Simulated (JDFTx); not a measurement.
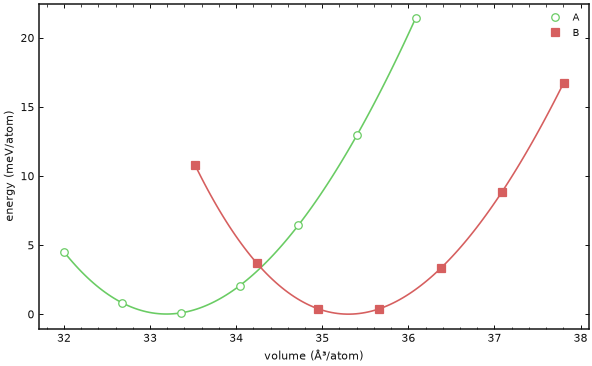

The figure compares two calculations of the energy against volume, each curve from its own zero. The first is for CdI₂, space group P-3m1 (No. 164).

The cell holds 3 atoms.

How it was computed, with JDFTx 1.7.0 (patched build): plane-wave DFT, no spin polarisation; energies at scaled volumes of the given cell, shape and fractions fixed, counted from the fit's minimum, third-order Birch-Murnaghan fit. Level: PBEsol.

- k mesh: 7×7×4
- occupations: Fermi–Dirac
- smearing width: 0.05 eV
- potentials: PseudoDojo SR PBEsol 0.4.1 standard
- wave cutoff: 1388 eV
- density cutoff: 11100 eV

In the second, Cd is replaced by Mg on all its sites, which gives MgI₂ in the same structure. The second calculation uses wave cutoff 1142.878 eV and k mesh 8×8×4.

### Which of A and B is the second calculation, and what did the change do?

A. The equilibrium volume falls from 35.30 to 33.19 Å³/atom (−6.0 %) and the bulk modulus falls from 34.7 to 31.6 GPa (−8.9 %).

For both, limits of the calculation: shape and atomic fractions are frozen while scaling, which makes layered, chain and framework solids too stiff.

V0 and the bulk modulus come from third-order Birch–Murnaghan fits.
